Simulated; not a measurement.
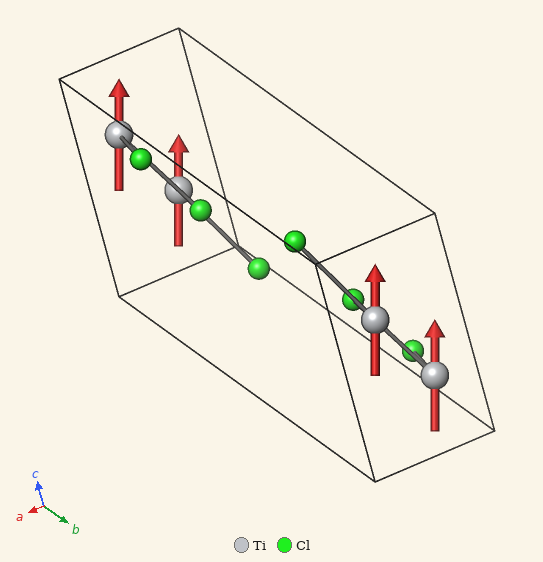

Crystal structure, ball-and-stick style, seen slightly off an axis. Atoms at the boundary of the simulation cell (the box) are drawn once for each face, edge or corner they touch. Arrows are the site magnetic moments above 0.25 μB (those induced on non-metal atoms are left out); longer means larger, and red and blue are up and down (without spin-orbit coupling the axis itself is arbitrary).

This is the state reached for TiCl$_{3}$. Results below were computed with an electronic-structure code, DFT PBE+D3(BJ), scalar-relativistic, plane waves, PAW; the settings were a kinetic-energy cutoff of 420 eV, the zone sampled with 6×5×8 points, Gaussian smearing of 0.1 eV, collinear spins.

> What is the magnetic arrangement?

Ferromagnetic (within this cell). Site moments: 2 Ti +0.8 μB. The net spin moment of the whole cell is 2.0 μB, including what lies between the atoms and on sites without an arrow.

Its origin is a structure based on an entry of the Crystallography Open Database. Earlier steps of the study, as a rule a relaxation of our own, may have changed the cell and positions, so they can lie some per cent off the listed ones. An electronic-structure calculation with the program was run on it.

Timing: the PBE+D3(BJ) single point behind this (8 atoms in its input) took 25 s (wall time) on 4 threads of Intel Xeon 6975P-C (Granite Rapids), with a peak memory of 1.4 GiB. Launch command: `dft run input.yaml --threads 4 --pin off --max-ram 10240MiB --backend cpu --events-out ev --progress --plain --runs-dir out`. The host was shared with other jobs. The program was a development build.
